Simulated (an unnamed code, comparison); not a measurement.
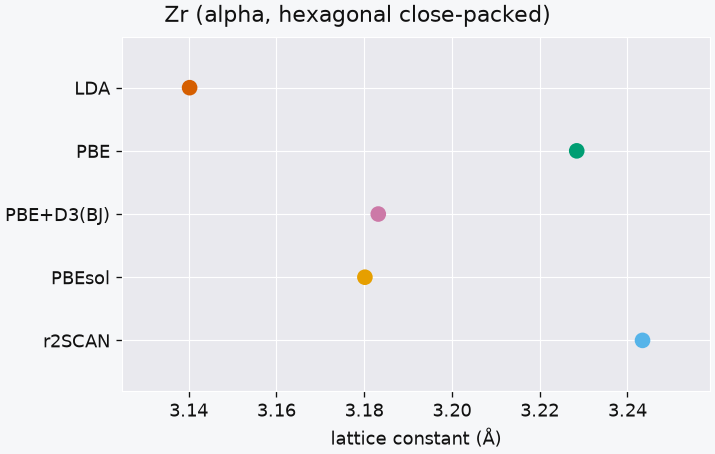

The plot gives the lattice constant a (P6_3/mmc, standard setting) of Zr (alpha, hexagonal close-packed), space group P6_3/mmc (No. 194) by several levels of theory; the measured value is left out.

How it was computed, with the unnamed code: density functional and related methods for the ideal system with static nuclei, beside a published experiment.

The measurement: X-ray diffraction; commercial polycrystalline target, 99.9% purity.

Settings: LDA: 420 eV, k mesh 15×15×8, own relaxed cell; PBE: 420 eV, k mesh 15×15×8, own relaxed cell; PBE+D3(BJ): 420 eV, k mesh 15×15×8, own relaxed cell; PBEsol: 420 eV, k mesh 15×15×8, own relaxed cell; r2SCAN: 500 eV, k mesh 15×15×8, own relaxed cell.

Where does the measured value lie?

Answer. The measured value is 3.233 Å. Nearest: PBE. From nearest to farthest: PBE 3.228 (−0.1 %); r2SCAN 3.243 (+0.3 %); PBE+D3(BJ) 3.183 (−1.5 %); PBEsol 3.180 (−1.6 %); LDA 3.140 (−2.9 %) (values in Å). The measurement lies within the span of the levels.

Note: about the measurement: Commercial polycrystalline sputtering target, 99.9% purity; about the measurement and the calculation: same cell edge of the same hexagonal phase, measured by X-ray diffraction and computed for static nuclei; runs made as convergence tests (coarser mesh, lower cutoff, thinner slab) are left out here.

Notes kept with the whole set of runs made for this paper; some concern runs or levels that aren't shown here:
- Warning in the output of PBE, cutoff lowered to 240 eV probe on 6×6×4, PBE, cutoff lowered to 240 eV relax on 15×15×8, PBE, cutoff lowered to 240 eV tightm on 15×15×8: Warning: basis.ecutwfc = 240 eV is below the records' recommended 420 eV, and the density's cutoff is lower with it unless basis.ecutrho_ratio is high enough to keep the records' density cutoff: compare with a run at a higher cutoff
- The levels marked 'coarse k mesh' or 'cutoff lowered' are unconverged on purpose, to show what the saving costs.
- The runs used are flagged as follows: the cutoff lies below the one recommended for the datasets (PBE, cutoff lowered to 240 eV probe on 6×6×4, PBE, cutoff lowered to 240 eV relax on 15×15×8, PBE, cutoff lowered to 240 eV tightm on 15×15×8).
- The levels differ in their occupations: smearing of 0.15 eV for PBE, coarse k mesh, PBE, cutoff lowered to 240 eV, LDA, PBE, PBEsol, r2SCAN; smearing of 0.1 eV for PBE+D3(BJ).

Timing: 15 of the runs behind this (unnamed code; inputs of 2 atoms) took 0.51 to 57 s of wall time each (median 26 s), on one thread of various Arm Neoverse and Intel Xeon processors. Among them: PBE single point (2 runs), 0.51 to 0.81 s each; LDA single point, 0.96 s; PBE cell relaxation (5 runs), 3.6 to 43 s each; LDA cell relaxation (2 runs), 24 to 29 s each; PBE+D3(BJ) cell relaxation, 48 s; r2SCAN cell relaxation, 57 s. Launch command: `dft run input.yaml --threads 1 --pin off --max-ram 2560MiB --backend cpu --events-out ev --progress --plain --runs-dir out`. This isn't a like-for-like benchmark. The hosts were shared with other jobs. The unnamed code was a development build.
